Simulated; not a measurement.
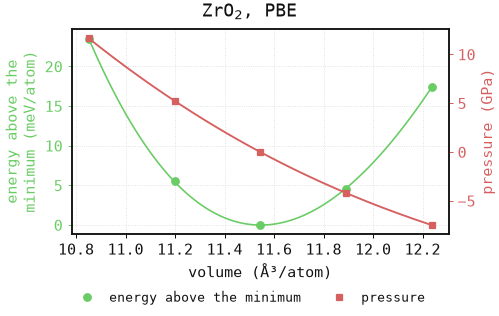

Figure. Energy above the minimum and pressure against volume for ZrO₂, space group P4_2/nmc (No. 137).

A third-order Birch–Murnaghan fit gives V0 = 11.55 Å³/atom, B0 = 155 GPa and B′ = 6.3. The energy above the minimum is 23.5 meV/atom at volume 10.851 Å³/atom and 17.4 meV/atom at 12.237 Å³/atom; the lowest computed point is at volume 11.544 Å³/atom (0.0 meV/atom). The pressure falls from 11.66 GPa at volume 10.851 Å³/atom to −7.48 GPa at 12.237 Å³/atom, and changes sign near 11.54 Å³/atom.

Calculation: third-order Birch-Murnaghan fit to density functional energies at scaled volumes of the given relaxed cell, shape and atoms relaxed at each volume (as far as symmetry leaves them free); energies count from the fitted minimum; plane waves with PAW datasets, Γ-centred k mesh. Level: PBE, no spin polarisation.

```json
{"setting": "wave cutoff", "value": "420 eV"}
{"setting": "k mesh", "value": "6×6×6"}
{"setting": "occupations", "value": "Gaussian"}
{"setting": "smearing width", "value": "0.02 eV"}
```

Cell as given: a = 3.621 Å, b = 3.621 Å, c = 5.282 Å, α = 90.00°, β = 90.00°, γ = 90.00°; 6 atoms.

Wall-clock times with 6 atoms in the input, where recorded: PBE fixed-volume relaxation (4 runs), 19 to 32 s each; PBE cell relaxation, 34 s. They ran on one thread of Arm Neoverse V2. Each time covers all that its run computed. The hosts were shared with other jobs. The program was a development build.
